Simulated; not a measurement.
Al8As8C (cell with a defect)

```
Al As C
1.0
     0.00000    5.67580   -5.67580
     5.67580    5.67580    0.00000
     5.67580    0.00000   -5.67580
Al As C
8 8 1
Cartesian
  8.4808 8.4654 -5.6288
  5.6780 5.5950 -5.7629
  8.4809 5.7293 -2.8925
  5.6013 2.8865 -2.7961
  5.6786 2.9232 -8.4349
  8.2759 5.7233 -8.5619
  5.6018 5.6335 -0.0491
  8.2765 2.7955 -5.6340
  1.3347 1.3753 -1.4770
  4.0726 4.2598 -1.4221
  1.3343 4.2051 -4.3072
  4.5316 7.0966 -4.2604
  4.2881 1.4218 -4.2605
  7.0098 4.3141 -4.2141
  4.1336 4.2589 -7.0991
  7.0094 7.1441 -7.0440
  8.3049 7.0975 -9.9358
```

The SCF solution may not be the lowest one.

These are results of an electronic-structure code, DFT PBEsol, scalar-relativistic, plane waves, PAW, not measurements.

Predict the valence pseudo-density and electron localisation function between the atoms.

As–C (1.90 Å): the density is about 0.94 e/Å³ at the midpoint; the ELF peaks at about 0.75 between the atoms.
Al–C (1.94 Å): the density is about 0.63 e/Å³ at the midpoint; the ELF peaks at about 0.90 between the atoms.
Al–As (2.44 Å): ρ is about 0.49 e/Å³ halfway; the ELF peaks at about 0.95 between the atoms.
Al–As (2.44 Å): ρ is about 0.49 e/Å³ halfway; the ELF peaks at about 0.95 between the atoms.

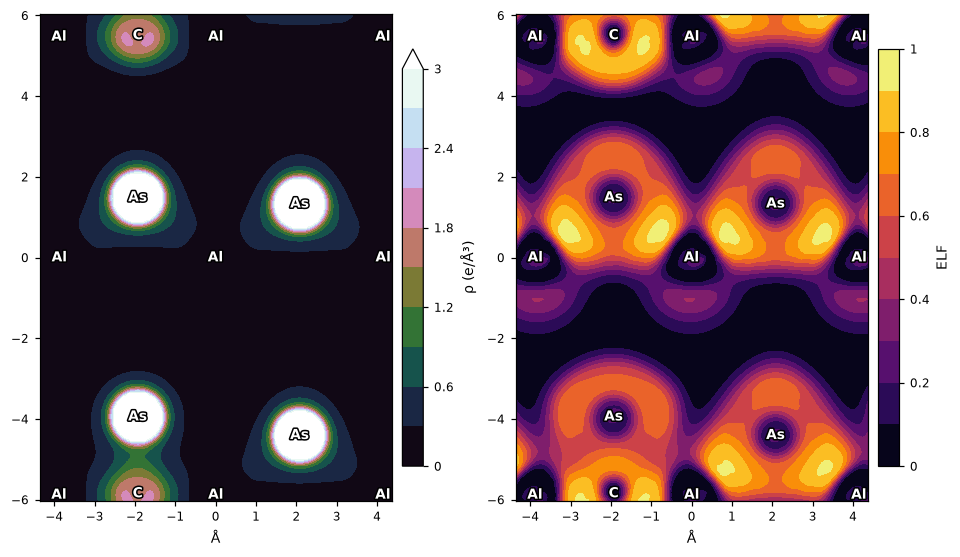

Computed valence pseudo-density and electron localisation function on the (011̄) plane of the calculation cell, in this order. 

Timing: a run of the PBEsol relaxation behind this (17 atoms in its input) took 25 s of wall time on 4 threads of Intel Xeon 6975P-C (Granite Rapids), with a peak memory of 1.3 GiB. Command: `dft run input.yaml --threads 4 --pin off --max-ram 8192MiB --backend cpu --events-out ev --progress --plain --runs-dir out`. The host was shared, and the program was a development build.
